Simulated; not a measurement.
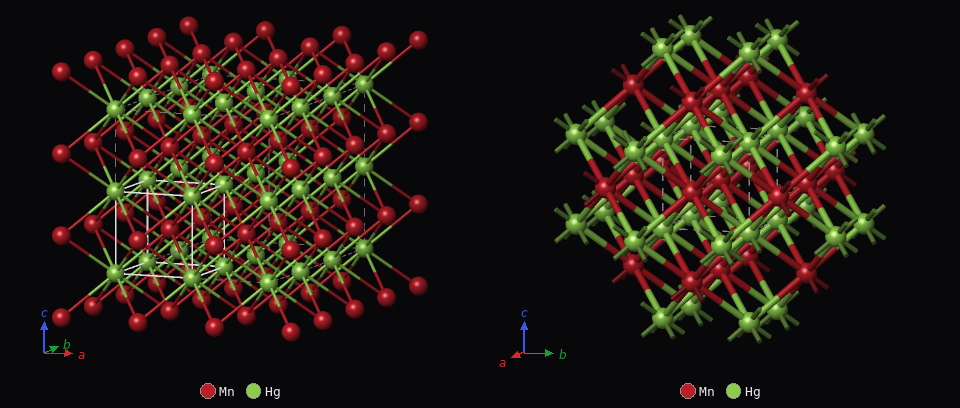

Left: the structure. Right: its underlying net. Nodes are coloured by element. Short stubs are edges that leave the cut-out.

MnHg (space group Pm-3m, No. 221). Coordinates: a calculation's input that goes back to an entry of the Crystallography Open Database (an earlier step may have relaxed or displaced it).

Bonds are taken as Hg–Mn below 3.2 Å. Atoms with one bond or none are removed and atoms with two bonds are replaced by edges, until no such atom is left.

The result is a uninodal 8-connected, three-periodic net: Mn and Hg are 8-connected nodes. It is the bcu net, known from CsCl and the body-centred cubic metals. It is a single net, without interpenetration.

| node | links | point symbol | coordination sequence |
| --- | --- | --- | --- |
| Mn and Hg | 8 | 4²⁴·6⁴ | 8 26 56 98 152 218 296 386 488 602 |

Timing: a run of the PBEsol single point behind this (2 atoms in its input) needed 17 s of wall time on one thread of Arm Neoverse V1, with a peak memory of 0.43 GiB. The host was shared, so the time is rough. The program was a development build.
